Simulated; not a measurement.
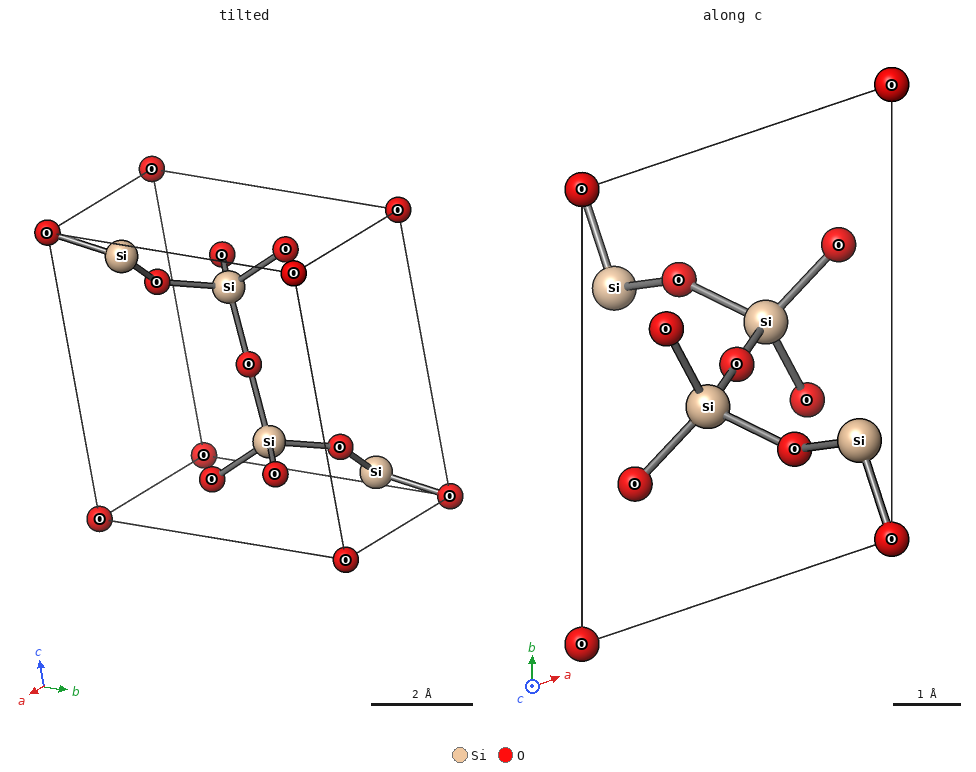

Ball-and-stick representation of a periodic structure, projected slightly off an axis and along the c axis. The parallelepiped is the conventional unit cell.

SiO2, space group P-1 (No. 2), a = 5.27 Å, b = 6.95 Å, c = 7.08 Å, α = 78.44°, β = 68.21°, γ = 68.51°.

All computed values are from DFT PBE, scalar-relativistic, plane waves, PAW. Settings: a 420 eV plane-wave basis, k-points about 0.23 Å⁻¹ apart, Gaussian smearing of 0.02 eV, no spin polarisation.

### Metal or not?

An insulator at this level, with a gap of 5.45 eV on the k-mesh (the true edges may lie between mesh points, so the gap can be somewhat smaller).

The initial geometry was a structure listed in the Materials Project. Later steps of the study changed the cell or its atoms. The atoms were relaxed in a fixed cell with the program, DFT PBE, scalar-relativistic, plane waves, PAW.

Timing: the PBE relaxation behind this (12 atoms in its input) took 2.5 min on 2 threads of Arm Neoverse V2, with a peak memory of 1 GiB. The host was shared, and the program was a development build.
